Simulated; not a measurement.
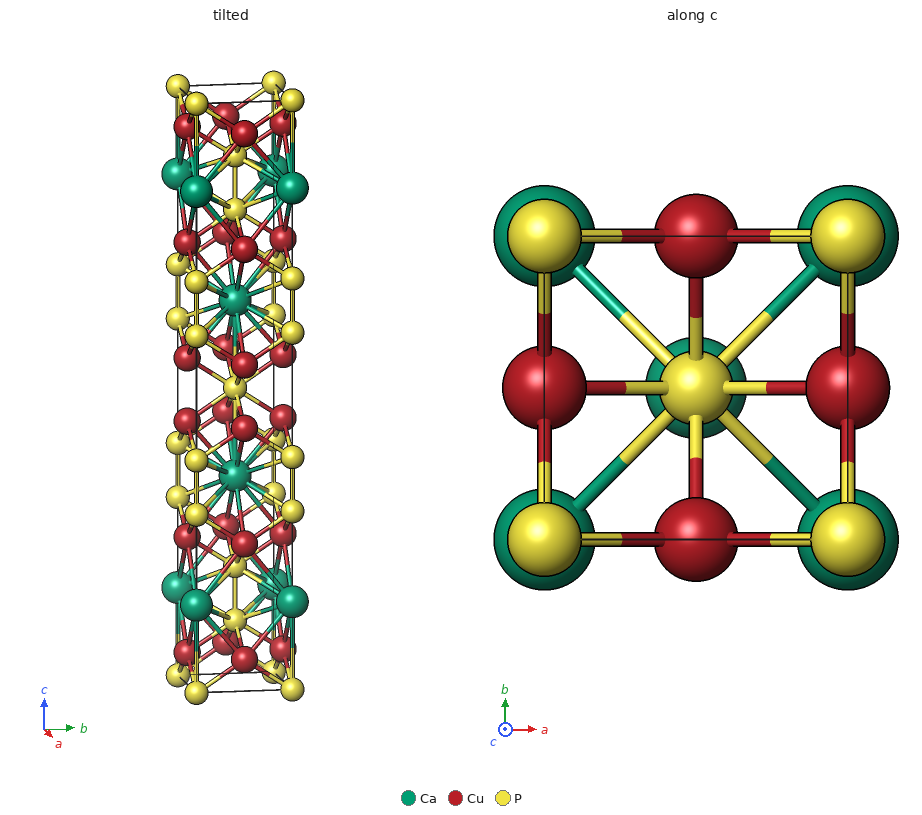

A ball-and-stick picture of a crystal structure, seen slightly off an axis and along the c axis. Atoms at the boundary of the conventional unit cell (the box) are drawn once for each face, edge or corner they touch.

Ca2Cu6P5, space group I4/mmm (No. 139), a = 4.017 Å, b = 4.017 Å, c = 24.648 Å, α = 90.00°, β = 90.00°, γ = 90.00°. The initial geometry was a structure listed in the Materials Project. Earlier steps of the study may have refined or changed the cell and positions. It was run through an electronic-structure code as a DFT input.

This one geometry was computed with an electronic-structure code (DFT, plane waves, PAW) at four levels of theory: PBE with spin-orbit coupling, r2SCAN, PBEsol and LDA.

> Which level gives the highest pressure at this volume, and what does that say about its equilibrium volume?

Highest: PBE with spin-orbit coupling (0.0 GPa), which points to the largest equilibrium volume. Lowest, with the smallest volume: LDA (-8.2 GPa). Levels within 0.5 GPa of each other can't be told apart.

> How does the band gap change with the level of theory?

All levels give a metal.

> Collect the results in a table.

| level | cutoff (eV) | k-mesh of the run's cell | gap (eV) | pressure (GPa) |
| --- | --- | --- | --- | --- |
| PBE with spin-orbit coupling | 420 | 8×8×8 | metal | 0.0 |
| r2SCAN | 500 | 8×8×8 | metal | -2.3 |
| PBEsol | 420 | 8×8×8 | metal | -4.8 |
| LDA | 420 | 8×8×8 | metal | -8.2 |

Gaps are taken on the k-mesh, the band path or extra points of each run.

Wall times with 13 atoms in the input: LDA single point, 8.4 s; PBEsol single point, 8.5 s; r2SCAN single point, 18 s; PBE single point with spin-orbit coupling, 1.8 min. They ran on 8 threads of Intel Xeon 6975P-C (Granite Rapids). Launch command: `dft run input.yaml --threads 8 --pin off --max-ram 14336MiB --backend cpu --events-out ev --progress --plain --runs-dir out`. This isn't a like-for-like benchmark. The hosts were shared, so the times are rough. The program was a development build.
